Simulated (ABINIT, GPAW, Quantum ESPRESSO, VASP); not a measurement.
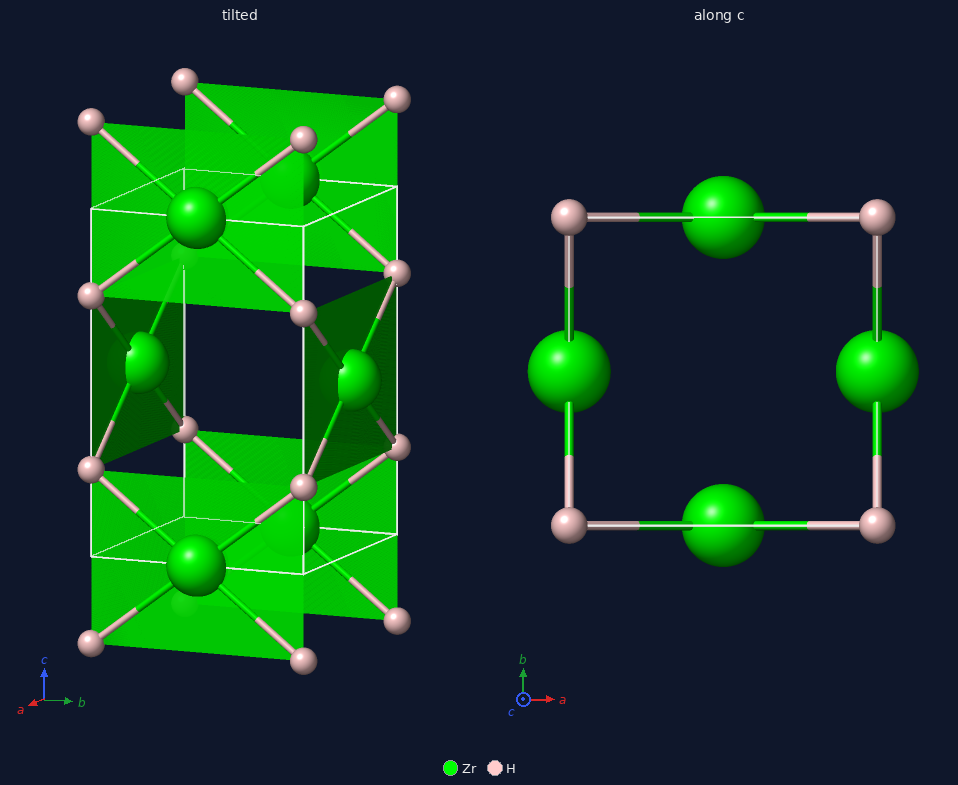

ZrH, space group P4₂/mmc (No. 131), a = 3.243 Å, b = 3.243 Å, c = 4.948 Å, α = 90.00°, β = 90.00°, γ = 90.00° (13.01 Å³/atom). An orthographic polyhedral view of the structure, slightly off an axis and along the c axis. The conventional unit cell is drawn as a box. Some atoms of the next cells are drawn as well. The cell is a structure as deposited in the Crystallography Open Database.

The cell was scaled uniformly, at fixed shape and fractional positions, in four programs or potential sets. Alike in all runs: functional PBE; k mesh 8 × 8 × 6 on the run's cell of 4 atoms; occupations fermi-dirac, width 0.05 eV; no spin polarisation; no spin-orbit coupling.

Energies from ABINIT (JTH PAW PBE v2.0):

| volume (Å³/atom) | E − E(lowest point) (meV/atom) |
| --- | --- |
| 12.227 | 23.81 |
| 12.488 | 11.33 |
| 12.748 | 3.53 |
| 13.008 | 0.00 |
| 13.268 | 0.32 |
| 13.528 | 4.17 |
| 13.788 | 11.19 |

### What equilibrium volume and bulk modulus do these points give?

V0 = 13.11 Å³/atom, B0 = 115 GPa and B0′ = 3.8. V0 lies 0.8 % above the volume of the cell as given.

The same fit in all programs:

| program | V0 (Å³/atom) | B0 (GPa) | B0′ |
| --- | --- | --- | --- |
| ABINIT (JTH PAW PBE v2.0) | 13.11 | 115 | 3.8 |
| Quantum ESPRESSO (SSSP 1.3 efficiency) | 13.11 | 115 | 3.8 |
| VASP (PBE potentials, release 64 Zr_sv, H) | 13.13 | 115 | 3.8 |
| GPAW (PAW data 1.2.1) | ? | ? | ? |

### What does GPAW (PAW data 1.2.1) give?

V0 = 13.07 Å³/atom, B0 = 116 GPa and B0′ = 3.9. The other rows span 13.11 to 13.13 Å³/atom and 115 to 115 GPa.

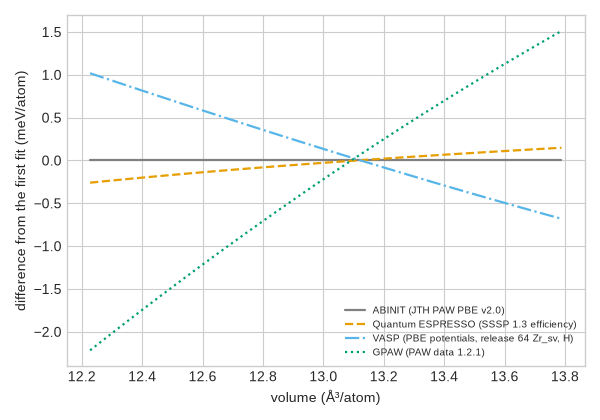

Each fitted curve, counted from its own minimum, less that of ABINIT (JTH PAW PBE v2.0). With one functional throughout, the spread comes from potentials, basis sets and numerical settings; B0′ is uncertain by a few tenths over so narrow a range.

Caveat: the cell was scaled at fixed shape and fractional positions, which overstates the stiffness of a crystal with free parameters, most of all of layers and chains.

Wall-clock times with 4 atoms in the input: PBE equation of state in Quantum ESPRESSO, 4.2 min on one thread. The hosts were shared with other jobs. The version of Quantum ESPRESSO was 7.5.
